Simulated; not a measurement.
# Sr (Fm-3m): a series of runs

One crystal, Sr, is run at these levels: r2SCAN; tasks: single point, equation of state.

All numbers are computed with an electronic-structure code; they aren't measurements. Logs are shortened: lines on timing, memory, paths and dates and some standing lists are left out, and cuts for length are marked.

## (1) Starting point

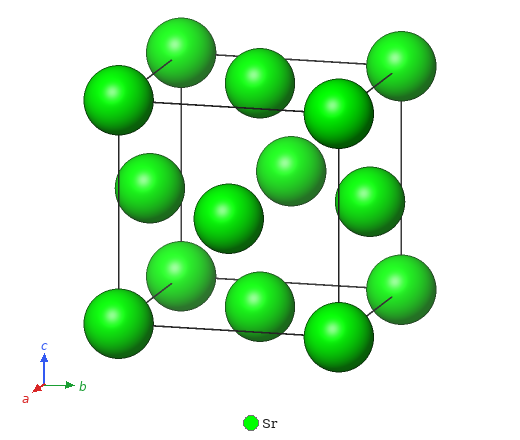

The structure, seen slightly off an axis (strontium green).

## (2) Single point, r2SCAN, 52.94 Å³/atom (volume scaled by 0.94)

Input file input.yaml:

```yaml
crystal:
  lattice:
    - [0.0, 2.9802437979, 2.9802437979]
    - [2.9802437979, 0.0, 2.9802437979]
    - [2.9802437979, 2.9802437979, 0.0]
  atoms:
    - { symbol: Sr, position: [0.0, 0.0, 0.0] }
hamiltonian:
  xc: r2scan
  pseudopotentials: { kind: paw }
kpoints:
  mp_grid: { grid: [6, 6, 6] }
scf:
  occupations: { method: fermi_dirac, width: 0.05 }
output:
  forces: true
  stress: true
  eigenvalues: true
```

Potentials or basis: built-in PAW.

Launch:

```bash
$ dft run input.yaml --threads 2 --pin off --max-ram 5632MiB --backend cpu --events-out ev --progress --plain --runs-dir out
```

Output:

```text
Warning: RAYON_NUM_THREADS=2 ignored (pool sized by the plan → 2); use --threads N
Engine: dft, x86_64-unknown-linux-gnu
Pseudopotentials: kind: paw
Pseudopotential: Sr, paw, valence charge 10, recommended cutoff 500 eV (meta_gga), Sr.paw
Functional definition: r2SCAN
  parameter k0 = 0.174
  parameter k1 = 0.065
  parameter a1 = 4.9479
  exchange = r2scan_x(k0 = k0, k1 = k1, a1 = a1)
  correlation = r2scan_c
Crystal: 1 atoms, lattice volume = 52.940 Å³
Basis set: ecut = 500 eV, 1363 PW (Γ), exchange–correlation on 128×128×128 points (64 copies of the dense FFT grid, shifted against one another)
Bands: 9, of which v1, the nominal top of the filled ones, is band 5 counted from 1 (4 counted from 0)
Symmetry: 48 space group operations
Space group: Fm-3m (ITA 225), of the structure as read, at distance tolerance 3.8e-5 Å
k-points: 16 of 216
Non-local potential: Sr, projectors of the file, l = 0: 3, l = 1: 2, l = 2: 2
PAW form: soft (Blöchl's): semilocal exchange-correlation on the pseudo side does not see the compensation charge
PAW frozen core: Sr, regenerated for the run's functional (the file was generated under x = pbe(κ = 0.804, μ = 0.2195149727645171), c = pbe(β = 0.06672455060314922))
PAW one-centre angular grid: Sr, 302 points (default); XC on 160 Gauss nodes
Initial density: superposition of atomic densities (neutral atoms: chi_scale 0, normalization atom), corrected by the library's trained network
Initial wavefunctions: pseudopotential atomic-orbital guess
Functional: x = r2scan, c = r2scan; τ floored in thin density (d = 2e-4 eV/Å³)
SCF iter   1: F=—  HF=-3555.062515 eV  |F-HF|=—  |Δ(HF+E_count)|=         —  Δρ=3.07e-3  dr2=7.74e-3  dr2_τ=2.41e-3  ethr=1.77e-3  ⟨swp⟩=6.8  Hψ=1302  notcnv=0
preconditioner: auto → none  [metal: Δε(μ)=0.072 eV  Ē_g=3.896 eV  σ=0.050 eV  W_gap=0.33  n_scr=8 (ndim 8)  ℏωp=7.2 eV  f_vac=0.000  D(μ)=2.24/eV (n_scr^D=14)  sad-step TF]
SCF iter   2: F=—  HF=-3555.087863 eV  |F-HF|=—  |Δ(HF+E_count)|=   2.53e-2  Δρ=2.37e-3  dr2=4.54e-3  dr2_τ=9.28e-5  ethr=7.74e-5  ⟨swp⟩=2.3  Hψ=402  notcnv=0
SCF iter   3: F=—  HF=-3555.088374 eV  |F-HF|=—  |Δ(HF+E_count)|=   5.11e-4  Δρ=6.92e-4  dr2=6.50e-4  dr2_τ=5.08e-5  ethr=4.54e-5  ⟨swp⟩=2.1  Hψ=198  notcnv=0
SCF iter   4: F=—  HF=-3555.088232 eV  |F-HF|=—  |Δ(HF+E_count)|=   1.42e-4  Δρ=5.18e-4  dr2=4.59e-5  dr2_τ=6.19e-6  ethr=6.50e-6  ⟨swp⟩=2.5  Hψ=221  notcnv=0
SCF iter   5: F=—  HF=-3555.088273 eV  |F-HF|=—  |Δ(HF+E_count)|=   4.05e-5  Δρ=1.75e-4  dr2=7.47e-6  dr2_τ=5.76e-6  ethr=4.59e-7  ⟨swp⟩=2.1  Hψ=207  notcnv=0
SCF iter   6: F=—  HF=-3555.088286 eV  |F-HF|=—  |Δ(HF+E_count)|=   1.32e-5  Δρ=7.11e-5  dr2=1.38e-6  dr2_τ=9.67e-8  ethr=7.47e-8  ⟨swp⟩=3.0  Hψ=221  notcnv=0
SCF iter   7: F=-3555.088287 eV  HF=-3555.088287 eV  |F-HF|=2.35e-8  |Δ(HF+E_count)|=   1.13e-6  Δρ=1.21e-5  dr2=2.91e-8  dr2_τ=2.98e-9  ethr=1.00e-9  ⟨swp⟩=4.6  Hψ=740  notcnv=0
SCF 1 converged in 7 iterations: F = -3555.088287 eV  dr2 = 2.91e-8
SCF converged after 7 iterations
Free energy (F): -3555.088287 eV
Harris-Foulkes:  -3555.088287 eV  (|F-HF|=2.35e-8)
Internal energy: -3555.070502 eV  (E = F + TS)
E sigma→0 (E₀):  -3555.079395 eV
Entropy (-TS):   -0.017785 eV (-17.785 meV/atom)
Fermi energy:    5.388182 eV
--- Per-component energies (eV) ---
  E_band       = -139.951259
  E_kinetic    = 242.415009
  E_local      = -759.549918  (includes V_loc(G=0)·N_el)
  E_nonlocal   = 202.102561
  E_hartree    = 190.957530
  E_xc         = -161.308935
  E_vxc        = -174.468555  (∫ρ·V_xc dr)
  E_paw        = -2715.723703  (= ΣΔE_a)
  E_vpaw       = -41.684648  (= ΣTr[D̂ρ^β])
  E_aug_tail   = -0.000001  (compensation charges beyond the density's cutoff)
  E_vtau       = 9.319455  (kinetic-family band-sum trace: ∫τ·v_τ [+ j·A + Jᵃ·Aᵃ] dr)
  E_ewald      = -553.817011
  E_core_change = -0.146037  (= ΣΔE_core)
  E_smearing   = -0.017785  (= −TS)
  E_closure    = 0.000000  (closes the sum)
  Σ components = -3555.088287   (vs F -3555.088287, Δ=0.00e0)
--- Forces (eV/Å), atoms counted from 1 ---
  atom   1  Sr    -0.00000000     0.00000000     0.00000000
  max |Σ_I F_I| component: 1.34e-32 eV/Å
--- Stress (GPa, compression-positive) ---
        0.885503       0.000000       0.000000
        0.000000       0.885503       0.000000
       -0.000000      -0.000000       0.885503
  P = ⅓ Tr σ = 0.8855 GPa (8.855 kbar)
--- Band table (eV; the first three rows and the last of 16) ---
  k-point 0: bands = ["-32.5061", "-13.7590", "-13.7590", "-13.7590", "1.4628", "8.1216", "8.1216", "8.1216", "9.7303"]
  k-point 1: bands = ["-32.5015", "-13.8197", "-13.7668", "-13.7668", "1.9396", "7.4105", "8.2852", "8.2852", "9.5220"]
  k-point 2: bands = ["-32.4924", "-13.9381", "-13.7825", "-13.7825", "3.1728", "6.2508", "8.1053", "8.1053", "10.0949"]
  k-point 15: bands = ["-32.4817", "-13.9470", "-13.8783", "-13.8457", "5.1946", "5.9412", "6.2649", "8.5961", "11.2079"]
```

Wall time 1.4 s (2 threads of AMD EPYC 7R43 (Zen 3), shared host); peak memory 0.47 GiB.

Results:

| Property | Result |
| --- | --- |
| Free energy | -3555.0883 eV |
| Pressure | 0.9 GPa |
| Band gap on the k mesh | none (metal or under the smearing width) |

Caveat: the PAW data sets come from PBE, with cores solved anew for the run's functional, which leaves a small shift of forces and pressure.

## (3) Single point, r2SCAN, 54.07 Å³/atom (volume scaled by 0.96)

Changes to input.yaml since step 2:

```diff
@@ -2,5 +2,5 @@
   lattice:
-    - [0.0, 2.9802437979, 2.9802437979]
-    - [2.9802437979, 0.0, 2.9802437979]
-    - [2.9802437979, 2.9802437979, 0.0]
+    - [0.0, 3.0012321217, 3.0012321217]
+    - [3.0012321217, 0.0, 3.0012321217]
+    - [3.0012321217, 3.0012321217, 0.0]
   atoms:
```

Potentials or basis: built-in PAW.

Launch:

```bash
$ dft run input.yaml --threads 2 --pin off --max-ram 5632MiB --backend cpu --events-out ev --progress --plain --runs-dir out
```

Run time: 1.4 s. Hardware: 2 threads of AMD EPYC 7R43 (Zen 3), shared host; peak memory 0.46 GiB.

It converged, with:

- Free energy: -3555.0935 eV
- Pressure: 0.6 GPa
- Band gap on the k mesh: none (metal or under the smearing width)

Caveat: the PAW data sets come from PBE, with cores solved anew for the run's functional, which leaves a small shift of forces and pressure.

## (4) Single point, r2SCAN, 55.19 Å³/atom (volume scaled by 0.98)

Changes to input.yaml since step 3:

```diff
@@ -2,5 +2,5 @@
   lattice:
-    - [0.0, 3.0012321217, 3.0012321217]
-    - [3.0012321217, 0.0, 3.0012321217]
-    - [3.0012321217, 3.0012321217, 0.0]
+    - [0.0, 3.0219309284, 3.0219309284]
+    - [3.0219309284, 0.0, 3.0219309284]
+    - [3.0219309284, 3.0219309284, 0.0]
   atoms:
```

Launch:

```bash
$ dft run input.yaml --threads 2 --pin off --max-ram 5632MiB --backend cpu --events-out ev --progress --plain --runs-dir out
```

It took 1.5 s on 2 threads of AMD EPYC 7R43 (Zen 3), shared host; peak memory 0.46 GiB.

Results (log left out):

* Free energy: -3555.0966 eV
* Pressure: 0.3 GPa
* Band gap on the k mesh: none (metal or under the smearing width)

Caveat: the PAW data sets come from PBE, with cores solved anew for the run's functional, which leaves a small shift of forces and pressure.

## (5) Single point, r2SCAN, 56.32 Å³/atom

Changes to input.yaml since step 4:

```diff
@@ -2,5 +2,5 @@
   lattice:
-    - [0.0, 3.0219309284, 3.0219309284]
-    - [3.0219309284, 0.0, 3.0219309284]
-    - [3.0219309284, 3.0219309284, 0.0]
+    - [0.0, 3.04235, 3.04235]
+    - [3.04235, 0.0, 3.04235]
+    - [3.04235, 3.04235, 0.0]
   atoms:
```

Launch:

```bash
$ dft run input.yaml --threads 2 --pin off --max-ram 5632MiB --backend cpu --events-out ev --progress --plain --runs-dir out
```

Wall time 1.5 s (2 threads of AMD EPYC 7R43 (Zen 3), shared host); peak memory 0.46 GiB.

Results (log left out):

| Property | Result |
| --- | --- |
| Free energy | -3555.0979 eV |
| Pressure | 0.1 GPa |
| Band gap on the k mesh | none (metal or under the smearing width) |

Caveat: the PAW data sets come from PBE, with cores solved anew for the run's functional, which leaves a small shift of forces and pressure.

## (6) Single point, r2SCAN, 57.45 Å³/atom (volume scaled by 1.02)

Changes to input.yaml since step 5:

```diff
@@ -2,5 +2,5 @@
   lattice:
-    - [0.0, 3.04235, 3.04235]
-    - [3.04235, 0.0, 3.04235]
-    - [3.04235, 3.04235, 0.0]
+    - [0.0, 3.0624986004, 3.0624986004]
+    - [3.0624986004, 0.0, 3.0624986004]
+    - [3.0624986004, 3.0624986004, 0.0]
   atoms:
```

Potentials or basis: built-in PAW.

Launch:

```bash
$ dft run input.yaml --threads 2 --pin off --max-ram 5632MiB --backend cpu --events-out ev --progress --plain --runs-dir out
```

Run time: 1.4 s. Hardware: 2 threads of AMD EPYC 7R43 (Zen 3), shared host; peak memory 0.47 GiB.

Results (log left out):

| Item | Value |
| --- | --- |
| Free energy | -3555.0974 eV |
| Pressure | -0.2 GPa |
| Band gap on the k mesh | none (metal or under the smearing width) |

Caveat: the PAW data sets come from PBE, with cores solved anew for the run's functional, which leaves a small shift of forces and pressure.

## (7) Single point, r2SCAN, 58.57 Å³/atom (volume scaled by 1.04)

Changes to input.yaml since step 6:

```diff
@@ -2,5 +2,5 @@
   lattice:
-    - [0.0, 3.0624986004, 3.0624986004]
-    - [3.0624986004, 0.0, 3.0624986004]
-    - [3.0624986004, 3.0624986004, 0.0]
+    - [0.0, 3.0823855122, 3.0823855122]
+    - [3.0823855122, 0.0, 3.0823855122]
+    - [3.0823855122, 3.0823855122, 0.0]
   atoms:
```

Launch:

```bash
$ dft run input.yaml --threads 2 --pin off --max-ram 5632MiB --backend cpu --events-out ev --progress --plain --runs-dir out
```

Run time: 1.3 s. Hardware: 2 threads of AMD EPYC 7R43 (Zen 3), shared host; peak memory 0.47 GiB.

It converged, with:

```
Free energy            : -3555.0954 eV
Pressure               : -0.4 GPa
Band gap on the k mesh : none (metal or under the smearing width)
```

Caveat: the PAW data sets come from PBE, with cores solved anew for the run's functional, which leaves a small shift of forces and pressure.

## (8) Single point, r2SCAN, 59.70 Å³/atom (volume scaled by 1.06)

Changes to input.yaml since step 7:

```diff
@@ -2,5 +2,5 @@
   lattice:
-    - [0.0, 3.0823855122, 3.0823855122]
-    - [3.0823855122, 0.0, 3.0823855122]
-    - [3.0823855122, 3.0823855122, 0.0]
+    - [0.0, 3.1020190703, 3.1020190703]
+    - [3.1020190703, 0.0, 3.1020190703]
+    - [3.1020190703, 3.1020190703, 0.0]
   atoms:
```

Launch:

```bash
$ dft run input.yaml --threads 2 --pin off --max-ram 5632MiB --backend cpu --events-out ev --progress --plain --runs-dir out
```

Wall time 1.6 s (2 threads of AMD EPYC 7R43 (Zen 3), shared host); peak memory 0.47 GiB.

It converged, with:

```
Free energy            : -3555.0919 eV
Pressure               : -0.6 GPa
Band gap on the k mesh : none (metal or under the smearing width)
```

Caveat: the PAW data sets come from PBE, with cores solved anew for the run's functional, which leaves a small shift of forces and pressure.

## (9) Equation of state, r2SCAN

Potentials or basis: built-in PAW.

No new run: the results of the series are fitted here.

Results:

| Quantity | Value |
| --- | --- |
| Equilibrium volume | 56.58 Å³/atom |
| Bulk modulus | 12.0 GPa |
| Pressure derivative of the bulk modulus | 3.2 |

Energy against volume, from the lowest point:
| volume (Å³/atom) | energy (meV/atom) |
| --- | --- |
| 52.940 | 9.58 |
| 54.067 | 4.41 |
| 55.193 | 1.27 |
| 56.319 | 0.00 |
| 57.446 | 0.45 |
| 58.572 | 2.46 |
| 59.698 | 5.95 |

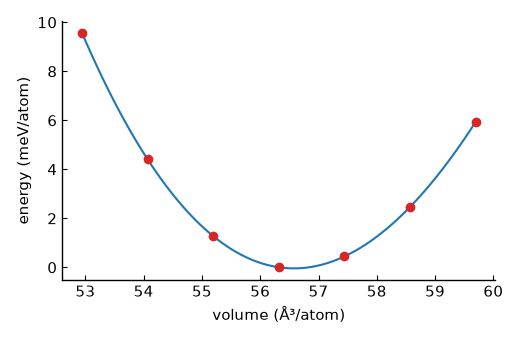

The points and the Birch-Murnaghan fit.

Caveat: the PAW data sets were made with another functional, which shifts forces and pressure a little.
